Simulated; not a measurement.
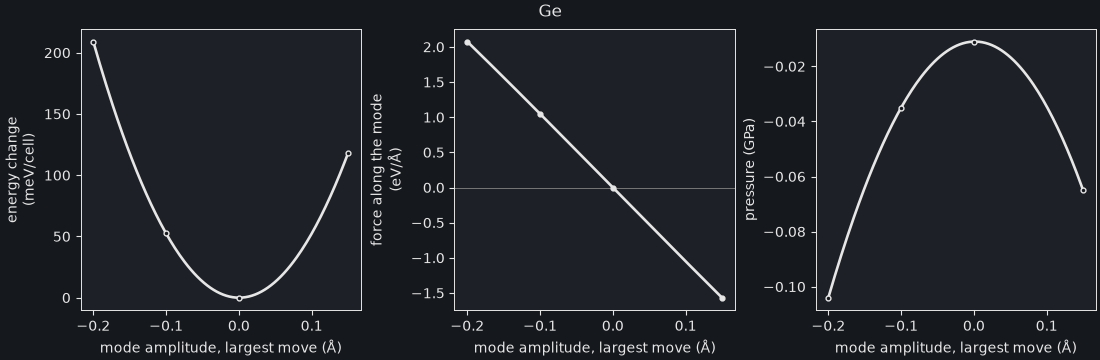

Method: a normal mode of the cell frozen into a crystal at growing amplitude, by plane-wave density functional theory with PAW datasets, free energies less that of the undisturbed cell, pressure positive in compression; scalar-relativistic. Level: r2SCAN, no spin polarisation.

| setting | value |
| --- | --- |
| wave cutoff | 500 eV |
| k mesh | 8×8×8 |
| occupations | Gaussian |
| smearing width | 0.15 eV |
| k shift | (0, 0, 0) (mesh steps) |
| start | relaxed |

Starting cell:
```yaml
crystal:
  lattice:
    - [-3.48417, 3.48417, 3.48417]
    - [3.48417, -3.48417, 3.48417]
    - [3.48417, 3.48417, -3.48417]
  atoms:
    - { symbol: Ge, position: [0.50000, 0.00000, 0.79890] }
    - { symbol: Ge, position: [0.79890, 0.50000, 0.00000] }
    - { symbol: Ge, position: [0.00000, 0.79890, 0.50000] }
    - { symbol: Ge, position: [0.70110, 0.70110, 0.70110] }
    - { symbol: Ge, position: [0.50000, 0.00000, 0.20110] }
    - { symbol: Ge, position: [0.20110, 0.50000, 0.00000] }
    - { symbol: Ge, position: [0.00000, 0.20110, 0.50000] }
    - { symbol: Ge, position: [0.29890, 0.29890, 0.29890] }
```

Displacement pattern for amplitude 1 (x, y, z for each atom, in the order of the cell):
```json
{"atom": "Ge1", "x": "0.00", "y": "0.67", "z": "0.00"}
{"atom": "Ge2", "x": "0.65", "y": "-0.67", "z": "-0.37"}
{"atom": "Ge3", "x": "0.00", "y": "0.46", "z": "0.37"}
{"atom": "Ge4", "x": "-0.65", "y": "-0.46", "z": "0.00"}
{"atom": "Ge5", "x": "0.00", "y": "0.67", "z": "0.00"}
{"atom": "Ge6", "x": "0.65", "y": "-0.67", "z": "-0.37"}
{"atom": "Ge7", "x": "0.00", "y": "0.46", "z": "0.37"}
{"atom": "Ge8", "x": "-0.65", "y": "-0.46", "z": "0.00"}
```

**Figure.** Energy change, force along the mode and pressure against mode amplitude for Ge, space group Ia-3 (No. 206).

The energy rises on both sides of the starting structure, which is therefore the lowest of these points. The energy change is 209.1 meV/cell at mode amplitude −0.20 Å and 118.0 meV/cell at 0.15 Å; the lowest computed point is at mode amplitude 0.00 Å (0.0 meV/cell), and no other minimum shows. The force along the mode falls from 2.08 eV/Å at mode amplitude −0.20 Å to −1.57 eV/Å at 0.15 Å, and changes sign near 0.00 Å. The pressure goes from −0.104 GPa at mode amplitude −0.20 Å to −0.065 GPa at 0.15 Å, not monotonically, with a high of −0.011 GPa at 0.00 Å.

Cost: 4 of the runs behind this (r2SCAN single point; inputs of 8 atoms) needed 19 s to 3.4 min of wall time each, on 2 threads of Arm Neoverse V2. Launch command: `dft run input.yaml --threads 2 --pin off --max-ram 5120MiB --backend cpu --events-out ev --progress --plain --runs-dir out`. The hosts were shared with other jobs. The program was a development build.
